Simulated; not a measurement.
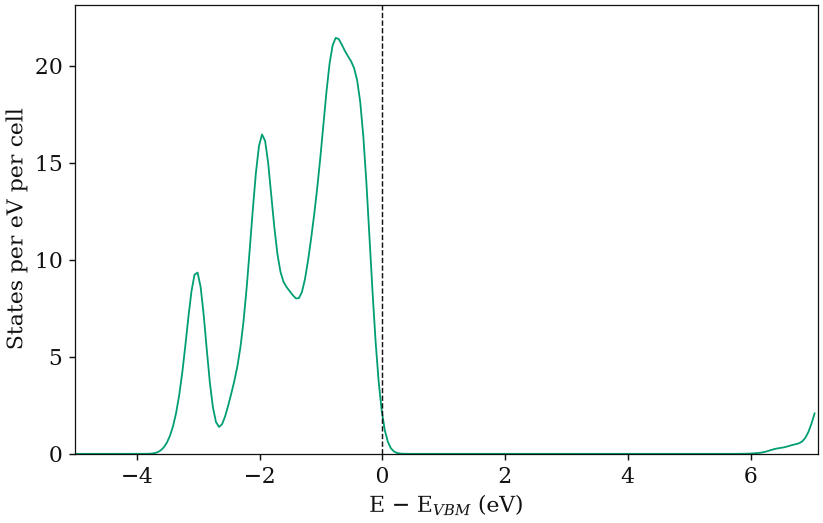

Write a caption that states what the plot shows.

Density of states of CsMgCl3, space group P6_3/mmc (No. 194), 10 atoms in the cell. DFT, r2SCAN+rVV10, plane waves, PAW, no spin polarisation, 6×6×6 k mesh, 500 eV cutoff. Energies are counted from the top of the valence band. The curve is built from the levels of the k mesh with Gaussians 0.3 eV wide, which also blur the band edges.

There is a gap; over the k points computed it is 6.14 eV (direct among those points). The upper group of valence states starts about 3.5 eV under the valence-band top, with a gap beneath it; it holds about 36 electrons a cell. Within the window shown, the tallest peak of the filled states lies 0.8 eV under the valence-band top, at about 21 states per eV and cell.

Cost: the r2SCAN+rVV10 single point behind this (10 atoms in its input) needed 24 s on 4 threads of Arm Neoverse V1. The host was shared, and the program was a development build.
